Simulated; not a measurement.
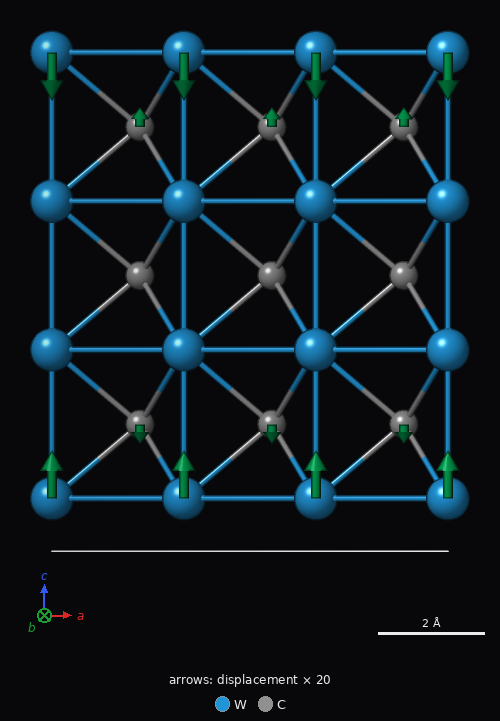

A (0 0 1) slab of WC as cut from the relaxed bulk. The green arrows show how the atoms are displaced, magnified 20 times. Style: ball-and-stick. Shown: the 3 × 3 repeat of the cell, outlined in the plane, without the vacuum, along the b axis.

Level of theory: DFT PBEsol, scalar-relativistic, plane waves, PAW. (plane-wave cutoff 420 eV; occupations gaussian; smearing width 0.1 eV; no spin polarisation) The k-mesh is chosen for each cell (12×12×12, 12×12×1).

> What was done to the structure, and with what result?

The atoms of the slab are relaxed at the bulk's in-plane cell. The slab isn't stoichiometric; relaxing it gains 0.078 J/m². The top spacing, between the W and C planes, goes from 1.41 to 1.35 Å (−4.6 %), the bottom one (W to C) from 1.41 to 1.35 Å (−4.6 %). The work function of the top face goes from 4.95 to 4.97 eV. The lattice vectors keep their values. The largest moves relative to the structure's centre, 0.046 Å, are those of W atoms. Largest moves by element: W 0.046 Å, C 0.019 Å. Among the bonded contacts that change: W–W 2.828 → 2.780 to 2.831 Å, C–W 2.191 → 2.149 to 2.202 Å.

Wall-clock times, where recorded: PBEsol single point (2 runs, 2 to 7 atoms), 8.9 to 17 s each; PBEsol relaxation (7 atoms), 80 s. They ran on one thread of Intel Xeon at 2.5 GHz (Skylake/Cascade Lake), where recorded. Each time covers all that its run computed. Some hosts were shared with other jobs. The program was a development build.
